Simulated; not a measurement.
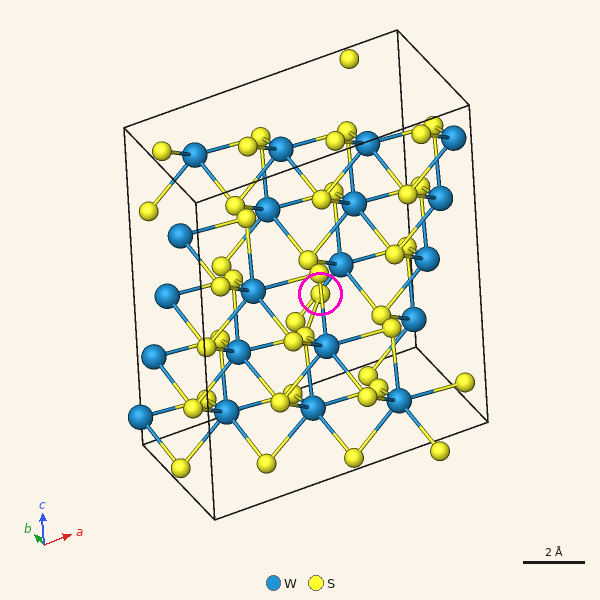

Structure drawing (ball-and-stick), viewed slightly off an axis. Lines trace the edges of the supercell. The host is WS₂, in a cell of 48 sites, and the cell is neutral. A ring marks the defect's site.

Where does the cell differ from the host, and how?

An interstitial sulfur atom. It is bonded to one S at about 1.9 Å. Some metal-metal contacts may not be counted.

The atoms were relaxed in the host's cell with DFT PBE, scalar-relativistic, plane waves, PAW.

A run of the PBE relaxation behind this (49 atoms in its input) took 5.5 min on 4 threads of Arm Neoverse V2, with a peak memory of 3.7 GiB. The machine was shared with other jobs. The program was a development build.
